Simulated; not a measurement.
## CaSe: 8 runs along one coordinate

System: CaSe (2 atoms in the cell).
Method: DFT PBE, scalar-relativistic, plane waves, PAW, no spin polarisation.

The 8 runs differ only in the geometry, by a shift of atoms along one path in a fixed cell. The shift s is measured from run 5: Ca1 moves along the Cartesian direction (0.00, 0.00, −1.00). The structure derives from an entry of the Crystallography Open Database.

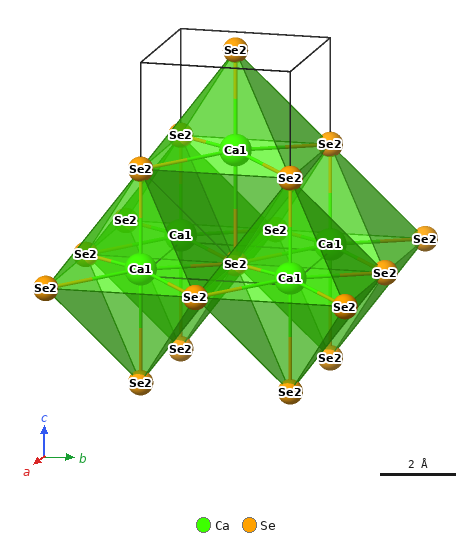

Figure 1. The structure of run 5 (polyhedral view of the cell 2 times as large as that of the calculation, set on its symmetry axes, seen slightly off an axis; polyhedra are completed across the faces of the cell; atoms are numbered from 1 in the order of the input).

## Input of run 5
```yaml
crystal:
  lattice:
    - [0.0, 2.956, 2.956]
    - [2.956, 0.0, 2.956]
    - [2.956, 2.956, 0.0]
  atoms:
    - { symbol: Ca, position: [-0.0317151556, -0.0317151556, 0.0317151556] }
    - { symbol: Se, position: [0.5, 0.5, 0.5] }
basis:
  ecutwfc: 420
kpoints:
  mp_grid: { grid: [8, 8, 8] }
hamiltonian:
  xc: pbe
scf:
  occupations: { method: gaussian, width: 0.05 }
output:
  forces: true
  stress: true
  eigenvalues: true
```

Run 2 differs from it as follows:
```diff
-    - { symbol: Ca, position: [-0.0317151556, -0.0317151556, 0.0317151556] }
+    - { symbol: Ca, position: [0.0422868742, 0.0422868742, -0.0422868742] }
```

## Results, with one run withheld

```csv
run,shift s of Ca1 (Å),"free energy per atom, from the lowest run given (meV)",pressure (GPa),gap on the mesh (eV),force along the path (eV/Å)
1,−0.6875,276.75,6.52,2.48,2.959
2,−0.4375,?,?,?,?
3,−0.1250,0.00,1.24,2.04,−0.197
4,−0.0625,9.40,1.45,2.06,−0.409
5,0.0000,25.87,1.81,2.10,−0.652
6,0.1250,85.46,3.05,2.22,−1.299
7,0.1875,132.67,3.96,2.29,−1.738
8,0.2500,195.21,5.10,2.38,−2.284
```

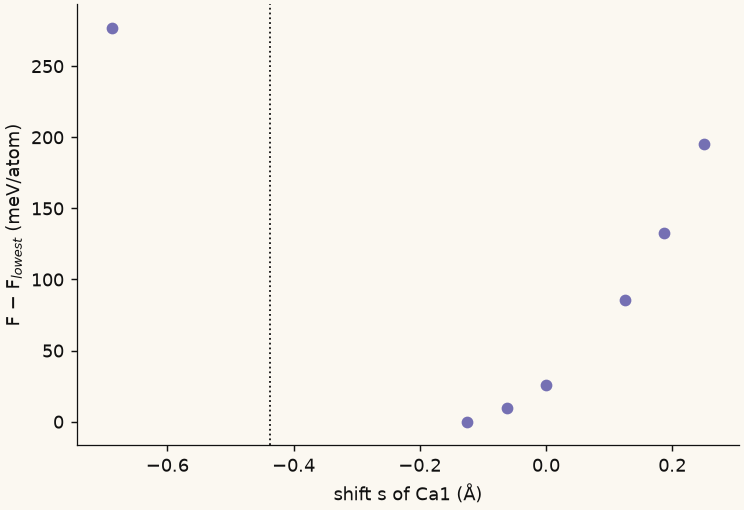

Figure 2. Free energy per atom of the runs given; the dotted line marks run 2.

What should run 2 give?

A cubic polynomial in the coordinate, fitted to the 7 runs given, misses them by at most 1.86 meV per atom. With x = s + 0.0446, it reads F = 11.684 + 220.45 x + 1235.9 x² + 391.59 x³ (meV per atom). At run 2 it gives 92.10 meV per atom, and the run itself gives 50.64. The slope of the fit gives a force −dF/ds of 1.139 eV/Å along the path (summed over the atoms that move), and the printed forces give 0.943 eV/Å. The fit has its minimum at s = −0.1379 Å. The gap on the mesh lies between 2.04 eV (run 3) and 2.48 eV (run 1); run 2 has 2.15 eV. These are gaps of this functional on this mesh, which can miss the band edges; they aren't the measured gap.

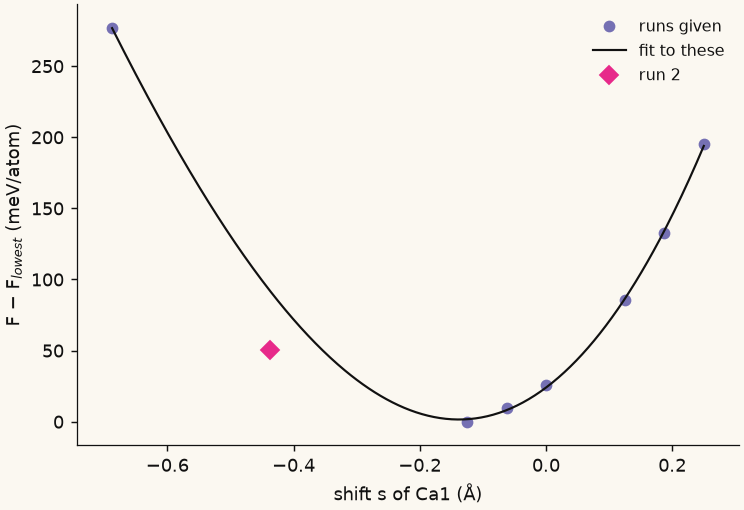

Figure 3. The fit and the withheld run.

## Output, shortened to warnings, some set-up lines, iterations and results (run 2)
```
Basis set: ecut = 420 eV, 965 PW (Γ), exchange–correlation on 60×60×60 points (8 copies of the dense FFT grid, shifted against one another)
Symmetry: 8 space group operations
k-points: 59 of 512 (time reversal used)
Initial density: superposition of atomic densities (neutral atoms: chi_scale 0, normalization atom), corrected by the library's trained network
[...]
SCF iter   1: F=—  HF=-7289.891375 eV  |F-HF|=—  |Δ(HF+E_count)|=         —  Δρ=5.94e-4  dr2=2.20e-4  ethr=1.77e-3  ⟨swp⟩=7.1  Hψ=5999  notcnv=0
SCF iter   2: F=—  HF=-7289.891293 eV  |F-HF|=—  |Δ(HF+E_count)|=   8.22e-5  Δρ=3.51e-4  dr2=1.06e-4  ethr=8.45e-7  ⟨swp⟩=2.0  Hψ=2234  notcnv=0
SCF iter   3: F=—  HF=-7289.891291 eV  |F-HF|=—  |Δ(HF+E_count)|=   2.25e-6  Δρ=1.52e-4  dr2=9.78e-6  ethr=4.09e-7  ⟨swp⟩=3.0  Hψ=1770  notcnv=0
SCF iter   4: F=—  HF=-7289.891294 eV  |F-HF|=—  |Δ(HF+E_count)|=   3.62e-6  Δρ=6.19e-5  dr2=1.04e-6  ethr=3.76e-8  ⟨swp⟩=3.0  Hψ=1770  notcnv=0
SCF iter   5: F=-7289.891297 eV  HF=-7289.891297 eV  |F-HF|=5.87e-8  |Δ(HF+E_count)|=   2.94e-6  Δρ=1.02e-5  dr2=7.28e-8  ethr=4.01e-9  ⟨swp⟩=2.0  Hψ=1414  notcnv=0
SCF iter   6: F=-7289.891297 eV  HF=-7289.891297 eV  |F-HF|=2.06e-10  |Δ(HF+E_count)|=   7.85e-9  Δρ=1.83e-6  dr2=1.88e-9  ethr=2.80e-10  ⟨swp⟩=2.6  Hψ=3757  notcnv=0
SCF 1 converged in 6 iterations: F = -7289.891297 eV  dr2 = 1.88e-9
SCF converged after 6 iterations
Free energy (F): -7289.891297 eV
Harris-Foulkes:  -7289.891297 eV  (|F-HF|=2.06e-10)
Internal energy: -7289.891297 eV  (E = F + TS)
E sigma→0 (E₀):  -7289.891297 eV
Fermi energy:    8.063465 eV
--- Per-component energies (eV) ---
  E_band       = -510.280944
  E_kinetic    = 399.306445
  E_local      = -3214.063354  (includes V_loc(G=0)·N_el)
  E_nonlocal   = -533.246473
  E_hartree    = 1476.994740
  E_xc         = -243.460850
  E_vxc        = -272.042950  (∫ρ·V_xc dr)
  E_paw        = -2768.958447  (= ΣΔE_a)
  E_vpaw       = 155.777079  (= ΣTr[D̂ρ^β])
  E_aug_tail   = -0.000596  (compensation charges beyond the density's cutoff)
  E_ewald      = -2406.462762
  E_smearing   = -0.000000  (= −TS)
  E_closure    = -0.000000  (closes the sum)
  Σ components = -7289.891297   (vs F -7289.891297, Δ=0.00e0)
--- Forces (eV/Å), atoms counted from 1 ---
  atom   1  Ca    -0.00000000     0.00000000    -0.94272762
  atom   2  Se    -0.00000000     0.00000000     0.94269853
  max |Σ_I F_I| component: 2.91e-5 eV/Å
--- Stress (GPa, compression-positive) ---
        0.902099       0.000000       0.000000
        0.000000       0.902099       0.000000
        0.000000       0.000000       5.214059
  P = ⅓ Tr σ = 2.3394 GPa (23.394 kbar)
```

Timing: 8 timed runs behind this (PBE single point; inputs of 2 atoms) needed 7.4 to 7.6 s of wall time each (median 7.6 s), on one thread (processor not recorded). The program was a development build.
